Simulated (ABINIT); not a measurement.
Single-point calculation, with input and output: GaAs

GaAs (2 atoms in the cell), computed with Kohn-Sham DFT of a periodic cell, PBE, JTH PAW PBE v2.0, no spin polarisation (ABINIT 10.8.3).

The structure derives from a Materials Project entry.

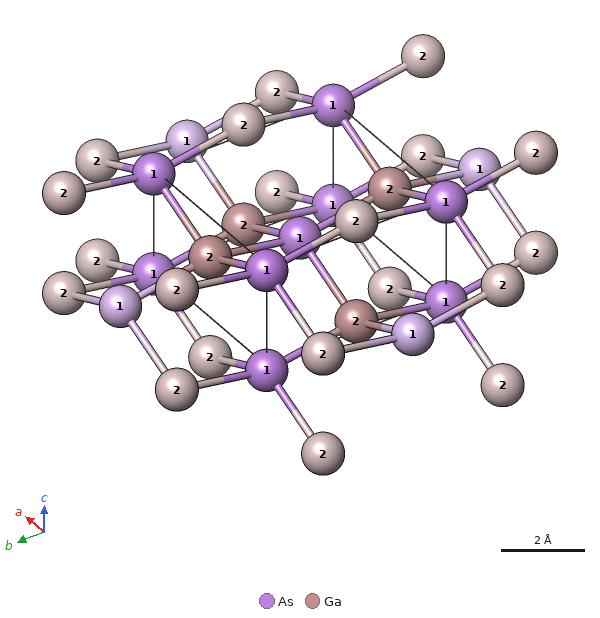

The structure as given in the input (ball-and-stick view of the cell 2 times as large as that of the calculation, set on its symmetry axes, seen at an oblique angle; neighbours outside the cell are drawn fainter; atoms are numbered from 1 in the order of the input). An atom can appear more than once, as a periodic image. Near neighbours in the periodic cell (some may lie outside the picture): As has 4 Ga at 2.67 to 2.69 Å; Ga has 4 As at 2.67 to 2.69 Å.

### Summary

```tsv
quantity	value
outcome	converged
space group (tolerance 0.01 Å)	Imm2 (44)
electrons treated	28
free energy	−5250.3325 eV
Fermi energy	6.174 eV
gap on the k-point mesh	none (metallic)
pressure	−0.24 GPa
largest force (length of the vector)	0.015 eV/Å
hardware	1 thread of Arm Neoverse V2, 24 GiB of memory available, shared host
wall time	85 s
peak memory	0.17 GiB
```

### The input
```
# Pseudopotentials
pp_dirpath "./"
pseudos "As.GGA_PBE-JTH.xml, Ga.GGA_PBE-JTH.xml"

# Structure
acell 7.3847747377 7.3847747377 7.3847747377
rprim
    -0.6341203340     0.6734396075     0.3799611783
     0.6341203340    -0.6734396075     0.3799611783
     0.6341203340     0.6734396075    -0.3799611783
ntypat 2
znucl 33 31
natom 2
typat 1 2
xred
     0.9524160000     0.9524160000     0.0000000000
     0.6020630000     0.1020630000     0.5000000000
chkprim 0
chksymtnons 0
tolsym 1.0e-6

# Plane-wave basis
ecut 17.0
pawecutdg 34.0
pawxcdev 0

# k points
kptopt 1
ngkpt 10 10 10
nshiftk 1
shiftk 0.0 0.0 0.0

# Exchange and correlation
ixc 11

# Bands and occupations
nband 18
occopt 3
tsmear 0.05 eV

# SCF cycle
nstep 100
tolvrs 1.0e-9

# Output
iomode 3
prtwf 0
prtden 0
prteig 0
prtebands 0
```

Command:
```bash
abinit run.abi > log 2>&1
```

### Log
```
.Version 10.8.3 of ABINIT
 Symmetries : space group Im m 2 (# 44); Bravais oI (body-center ortho.)
================================================================================
 Values of the parameters that define the memory need of the present run
     intxc =       0    ionmov =       0      iscf =      17    lmnmax =      18
     lnmax =       6     mgfft =      30  mpssoang =       3    mqgrid =    3001
     natom =       2  nloc_mem =       2    nspden =       1   nspinor =       1
    nsppol =       1      nsym =       4    n1xccc =       1    ntypat =       2
    occopt =       3   xclevel =       2
       mpw =         890          nfft =       27000          nkpt =         171
 PAW method is used; the additional fine FFT grid is defined by:
   mgfftf=        40    nfftf =     64000
================================================================================
================================================================================

--------------------------------------------------------------------------------
------------- Echo of variables that govern the present computation ------------
--------------------------------------------------------------------------------
 -outvars: echo values of preprocessed input variables --------
            acell      7.3847747377E+00  7.3847747377E+00  7.3847747377E+00 Bohr
              amu      7.49215900E+01  6.97230000E+01
          chkprim           0
      chksymtnons           0
             ecut      1.70000000E+01 Hartree
                       outvar_i_n : Printing only first  50 k-points.
              ixc          11
                       outvar_i_n : Printing only first  50 k-points.
         kptrlatt       10    0    0      0   10    0      0    0   10
          kptrlen      5.61185542E+01
            natom           2
            nband          18
            ngfft          30      30      30
          ngfftdg          40      40      40
             nkpt         171
            nstep         100
             nsym           4
           ntypat           2
                       prtocc : prtvol=0, do not print more k-points.
           occopt           3
        pawecutdg      3.40000000E+01 Hartree
         pawxcdev           0
           prtden           0
        prtebands           0
           prteig           0
            prtwf           0
            rprim     -6.3412033400E-01  6.7343960750E-01  3.7996117830E-01
                       6.3412033400E-01 -6.7343960750E-01  3.7996117830E-01
                       6.3412033400E-01  6.7343960750E-01 -3.7996117830E-01
          spgroup          44
           tolsym      1.00000000E-06
           tolvrs      1.00000000E-09
           tsmear      1.83746611E-03 Hartree
            typat      1  2
           useylm           1
                       outvars : Printing only first  50 k-points.
           xangst      7.3122300810E-17  1.0934577740E-16  2.8283574111E+00
                       0.0000000000E+00  2.6317039981E+00  3.0309302075E-01
            xcart      1.3818112223E-16  2.0663357231E-16  5.3448208933E+00
                       0.0000000000E+00  4.9731998008E+00  5.7276279990E-01
             xred      9.5241600000E-01  9.5241600000E-01 -2.3468559679E-17
                       6.0206300000E-01  1.0206300000E-01  5.0000000000E-01
            znucl       33.00000   31.00000

================================================================================

 chkinp: Checking input parameters for consistency.

================================================================================
== DATASET  1 ==================================================================

--- !DatasetInfo
iteration_state: {dtset: 1, }
dimensions: {natom: 2, nkpt: 171, mband: 18, nsppol: 1, nspinor: 1, nspden: 1, mpw: 890, }
cutoff_energies: {ecut:  17.0, pawecutdg:  34.0, }
electrons: {nelect:   2.80000000E+01, charge:   0.00000000E+00, occopt:   3.00000000E+00, tsmear:   1.83746611E-03, }
meta: {optdriver: 0, ionmov: 0, optcell: 0, iscf: 17, paral_kgb: 0, }
...

 Exchange-correlation functional for the present dataset will be:
  GGA: Perdew-Burke-Ernzerhof functional - ixc=11
  J.P.Perdew, K.Burke, M.Ernzerhof, PRL 77, 3865 (1996)

 Real(R)+Recip(G) space primitive vectors, cartesian coordinates (Bohr,Bohr^-1):
 R(1)= -4.6828358  4.9731998  2.8059277  G(1)=  0.0000000  0.1005389  0.1781942
 R(2)=  4.6828358 -4.9731998  2.8059277  G(2)=  0.1067729  0.0000000  0.1781942
 R(3)=  4.6828358  4.9731998 -2.8059277  G(3)=  0.1067729  0.1005389  0.0000000
 Unit cell volume ucvol=  2.6138539E+02 bohr^3
 Angles (23,13,12)=  1.01290456E+02  9.53338126E+01  1.35337444E+02 degrees

 Coarse grid specifications (used for wave-functions):

 getcut: wavevector=  0.0000  0.0000  0.0000  ngfft=  30  30  30
         ecut(hartree)=     17.000   => boxcut(ratio)=   2.19009

 Fine grid specifications (used for densities):

 getcut: wavevector=  0.0000  0.0000  0.0000  ngfft=  40  40  40
         ecut(hartree)=     34.000   => boxcut(ratio)=   2.06383

--- Pseudopotential description ------------------------------------------------
- pspini: atom type   1  psp file is ./As.GGA_PBE-JTH.xml
 Pseudopotential format is: paw10
 basis_size (lnmax)=  6 (lmn_size= 18), orbitals=   0   0   1   1   2   2
 Spheres core radius: rc_sph= 2.10391912
 Shapefunction is BESSEL type: shapef(r,l)=aa(1,l)*jl(q(1,l)*r)+aa(2,l)*jl(q(2,l)*r)
 Radius for shape functions =  1.70360438
 Compensation charge density is not taken into account in XC energy/potential

- pspini: atom type   2  psp file is ./Ga.GGA_PBE-JTH.xml
 Pseudopotential format is: paw10
 basis_size (lnmax)=  6 (lmn_size= 18), orbitals=   0   0   1   1   2   2
 Spheres core radius: rc_sph= 2.10359248
 Shapefunction is BESSEL type: shapef(r,l)=aa(1,l)*jl(q(1,l)*r)+aa(2,l)*jl(q(2,l)*r)
 Radius for shape functions =  1.80829011
 Compensation charge density is not taken into account in XC energy/potential

   1.31748582E+03                                ecore*ucvol(ha*bohr**3)
--------------------------------------------------------------------------------

================================================================================

--- !BeginCycle
iteration_state: {dtset: 1, }
solver: {iscf: 17, nstep: 100, nline: 4, wfoptalg: 10, }
tolerances: {tolvrs: 1.00E-09, }
...

     iter   Etot(hartree)      deltaE(h)  residm     nres2
 ETOT  1  -192.12172180345    -1.921E+02 4.499E+01 8.912E-01
 ETOT  2  -192.94732410713    -8.256E-01 2.997E-02 2.300E-01
 ETOT  3  -192.94623852205     1.086E-03 8.774E-03 4.375E-02
 ETOT  4  -192.94615236168     8.616E-05 2.903E-03 2.815E-03
 ETOT  5  -192.94615949972    -7.138E-06 2.739E-04 1.033E-03
 ETOT  6  -192.94616047155    -9.718E-07 8.176E-05 9.529E-05
 ETOT  7  -192.94616002860     4.429E-07 5.201E-05 3.113E-06
 ETOT  8  -192.94616006309    -3.449E-08 2.788E-05 2.098E-07
 ETOT  9  -192.94616006364    -5.448E-10 2.315E-05 1.663E-08
 ETOT 10  -192.94616006369    -5.613E-11 1.372E-05 1.297E-09
 ETOT 11  -192.94616006370    -4.093E-12 1.831E-05 1.148E-10

 At SCF step   11       nres2   =  1.15E-10 < tolvrs=  1.00E-09 =>converged.

 Cartesian components of stress tensor (hartree/bohr^3)
  sigma(1 1)= -1.31535685E-05  sigma(3 2)=  0.00000000E+00
  sigma(2 2)=  3.36387589E-05  sigma(3 1)=  0.00000000E+00
  sigma(3 3)=  3.92490685E-06  sigma(2 1)=  0.00000000E+00

--- !ResultsGS
iteration_state: {dtset: 1, }
comment   : Summary of ground state results
lattice_vectors:
- [ -4.6828358,   4.9731998,   2.8059277, ]
- [  4.6828358,  -4.9731998,   2.8059277, ]
- [  4.6828358,   4.9731998,  -2.8059277, ]
lattice_lengths: [   7.38477,    7.38477,    7.38477, ]
lattice_angles: [101.290,  95.334, 135.337, ] # degrees, (23, 13, 12)
lattice_volume:   2.6138539E+02
convergence: {deltae: -4.093E-12, res2:  1.148E-10, residm:  1.831E-05, diffor: null, }
etotal    :  -1.92946160E+02
entropy   :   0.00000000E+00
fermie    :   2.26895355E-01
cartesian_stress_tensor: # hartree/bohr^3
- [ -1.31535685E-05,   0.00000000E+00,   0.00000000E+00, ]
- [  0.00000000E+00,   3.36387589E-05,   0.00000000E+00, ]
- [  0.00000000E+00,   0.00000000E+00,   3.92490685E-06, ]
pressure_GPa:  -2.3939E-01
xred      :
- [  9.5242E-01,   9.5242E-01,  -2.3469E-17, As]
- [  6.0206E-01,   1.0206E-01,   5.0000E-01, Ga]
cartesian_forces: # hartree/bohr
- [  6.67709176E-21,   1.82196341E-21,  -3.01142520E-04, ]
- [ -6.67709176E-21,  -1.82196341E-21,   3.01142520E-04, ]
force_length_stats: {min:   3.01142520E-04, max:   3.01142520E-04, mean:   3.01142520E-04, }
...

 Integrated electronic density in atomic spheres:
 ------------------------------------------------
 Atom  Sphere_radius  Integrated_density
    1        2.10392         12.57679104
    2        2.10359         10.97923510

================================================================================

 ----iterations are completed or convergence reached----

 Mean square residual over all n,k,spin=   92.680E-10; max=  18.310E-06
 reduced coordinates (array xred) for    2 atoms
       0.952416000000      0.952416000000     -0.000000000000
       0.602063000000      0.102063000000      0.500000000000
 rms dE/dt=  8.4500E-04; max dE/dt=  8.5016E-04; dE/dt below (all hartree)
    1       0.000839813021      0.000839813021     -0.000839813021
    2      -0.000850155260     -0.000850155260      0.000850155260

 cartesian coordinates (angstrom) at end:
    1      0.00000000000000     0.00000000000000     2.82835741114740
    2      0.00000000000000     2.63170399808257     0.30309302075347

 cartesian forces (hartree/bohr) at end:
    1      0.00000000000000     0.00000000000000    -0.00030114251951
    2     -0.00000000000000    -0.00000000000000     0.00030114251951
 frms,max,avg= 1.7386471E-04 3.0114252E-04   0.000E+00  0.000E+00  1.843E-06 h/b

 cartesian forces (eV/Angstrom) at end:
    1      0.00000000000000     0.00000000000000    -0.01548537096850
    2     -0.00000000000000    -0.00000000000000     0.01548537096850
 frms,max,avg= 8.9404831E-03 1.5485371E-02   0.000E+00  0.000E+00  9.477E-05 e/A
 length scales=  7.384774737700  7.384774737700  7.384774737700 bohr
              =  3.907854496192  3.907854496192  3.907854496192 angstroms
 Fermi (or HOMO) energy (hartree) =   0.22690   Average Vxc (hartree)=  -0.37066
 Eigenvalues (hartree) for nkpt= 171  k points:
 kpt#   1, nband= 18, wtk=  0.00100, kpt=  0.0000  0.0000  0.0000 (reduced coord)
  -1.08716   -1.08603   -1.08555   -1.08448   -1.08447   -0.32575   -0.32033   -0.31991
  -0.31891   -0.31826   -0.26557    0.11605    0.14324    0.15634    0.37398    0.38473
   0.50755    0.54335
      occupation numbers for kpt#   1
   2.00000    2.00000    2.00000    2.00000    2.00000    2.00000    2.00000    2.00000
   2.00000    2.00000    2.00000    2.00000    2.00000    2.00000    0.00000    0.00000
   0.00000    0.00000
 prteigrs : prtvol=0 or 1, do not print more k-points.

--- !EnergyTerms
iteration_state     : {dtset: 1, }
comment             : Components of total free energy in Hartree
kinetic             :  8.77310437148360E+00
hartree             :  5.24905874265664E+01
xc                  : -3.73504425338466E+00
Ewald energy        : -1.10669978873631E+02
psp_core            :  5.04039578644380E+00
local_psp           : -1.42956557310076E+02
PAW spherical_terms : -1.88832032942339E+00
internal            : -1.92945813182021E+02
'-kT*entropy'       : -3.46417300905369E-04
total_energy        : -1.92946159599322E+02
total_energy_eV     : -5.25033247353585E+03
...

--- !EnergyTermsDC
iteration_state     : {dtset: 1, }
comment             : '"Double-counting" decomposition of free energy'
band_energy         : -1.38353837216228E+01
Ewald energy        : -1.10669978873631E+02
psp_core            :  5.04039578644380E+00
xc_dc               : -5.14415882610650E+01
PAW spherical_terms : -2.20392585765191E+01
internal            : -1.92945813646394E+02
'-kT*entropy'       : -3.46417300905369E-04
total_energy_dc     : -1.92946160063695E+02
total_energy_dc_eV  : -5.25033248617209E+03
...

--- !EnergyTermsWithPAWCore
iteration_state     : {dtset: 1, }
comment             : 'Components of total free energy, including PAW core contributions'
Total energy        : -4.20502063718852E+03
Total energy DC     : -4.20502063765289E+03
Total energy (eV)   : -1.14424440730858E+05
Total energy DC (eV): -1.14424440743494E+05
...

 Cartesian components of stress tensor (hartree/bohr^3)
  sigma(1 1)= -1.31535685E-05  sigma(3 2)=  0.00000000E+00
  sigma(2 2)=  3.36387589E-05  sigma(3 1)=  0.00000000E+00
  sigma(3 3)=  3.92490685E-06  sigma(2 1)=  0.00000000E+00

-Cartesian components of stress tensor (GPa)         [Pressure= -2.3939E-01 GPa]
- sigma(1 1)= -3.86991347E-01  sigma(3 2)=  0.00000000E+00
- sigma(2 2)=  9.89686457E-01  sigma(3 1)=  0.00000000E+00
- sigma(3 3)=  1.15474746E-01  sigma(2 1)=  0.00000000E+00

== END DATASET(S) ==============================================================
================================================================================

 -outvars: echo values of variables after computation  --------
            acell      7.3847747377E+00  7.3847747377E+00  7.3847747377E+00 Bohr
           etotal     -1.9294616006E+02
            fcart      6.6770917628E-21  1.8219634076E-21 -3.0114251951E-04
                      -6.6770917628E-21 -1.8219634076E-21  3.0114251951E-04
            rprim     -6.3412033400E-01  6.7343960750E-01  3.7996117830E-01
                       6.3412033400E-01 -6.7343960750E-01  3.7996117830E-01
                       6.3412033400E-01  6.7343960750E-01 -3.7996117830E-01
           strten     -1.3153568543E-05  3.3638758942E-05  3.9249068538E-06
                       0.0000000000E+00  0.0000000000E+00  0.0000000000E+00
           xangst      7.3122300810E-17  1.0934577740E-16  2.8283574111E+00
                       0.0000000000E+00  2.6317039981E+00  3.0309302075E-01
             xred      9.5241600000E-01  9.5241600000E-01 -2.3468559679E-17
                       6.0206300000E-01  1.0206300000E-01  5.0000000000E-01
 Calculation completed.
```
